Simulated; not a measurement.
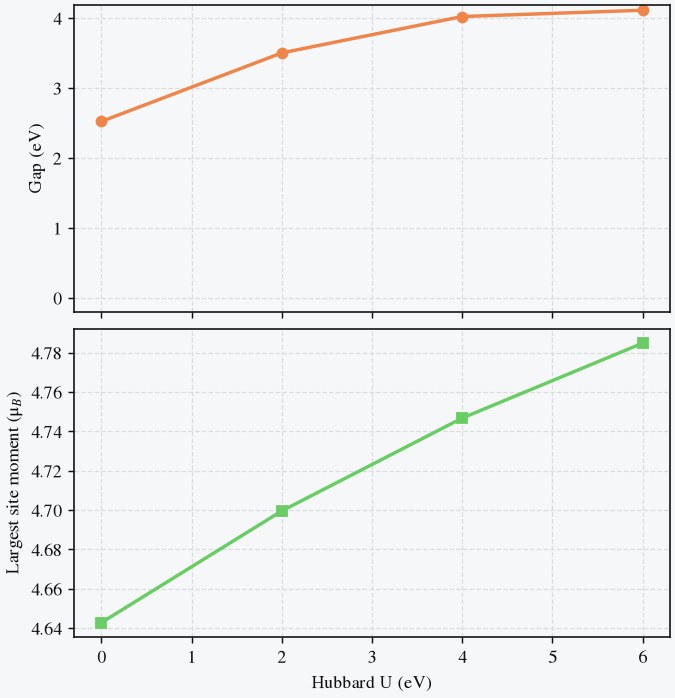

Band gap on the k mesh and largest site moment against U.

System: CdI2-type MnBr₂, space group P-3m1, 3 atoms in the cell; a = 3.820 Å, c = 6.190 Å (hexagonal axes). A Hubbard U on Mn d is varied; the state is ferromagnetic throughout. r2SCAN, all-electron LAPW, collinear spin, no spin-orbit coupling, 8×8×4 k mesh.

### What does U do to the gap and the moment?

The gap goes from 2.52 eV at U = 0 eV to 4.11 eV at U = 6 eV. For each eV of U it grows by 0.49 eV at first and by 0.05 eV at the end. The largest site moment rises from 4.64 to 4.78 μB.

| U (eV) | gap (eV) | moment (μB) |
| --- | --- | --- |
| 0 | 2.52 | 4.64 |
| 2 | 3.50 | 4.70 |
| 4 | 4.02 | 4.75 |
| 6 | 4.11 | 4.78 |

Spin-orbit coupling is left out, which matters for Br. The magnetic state is the one that this start led to; another may lie lower. LDA, GGA and most meta-GGA functionals understate gaps. The size of a U depends on the program's projectors, so values don't carry over to other programs.

Time and hardware: 4 timed runs behind this (inputs of 3 atoms) needed 20 s of wall time each, on 2 threads of Intel Xeon 6975P-C (Granite Rapids). The hosts were shared with other jobs. The program was a development build.
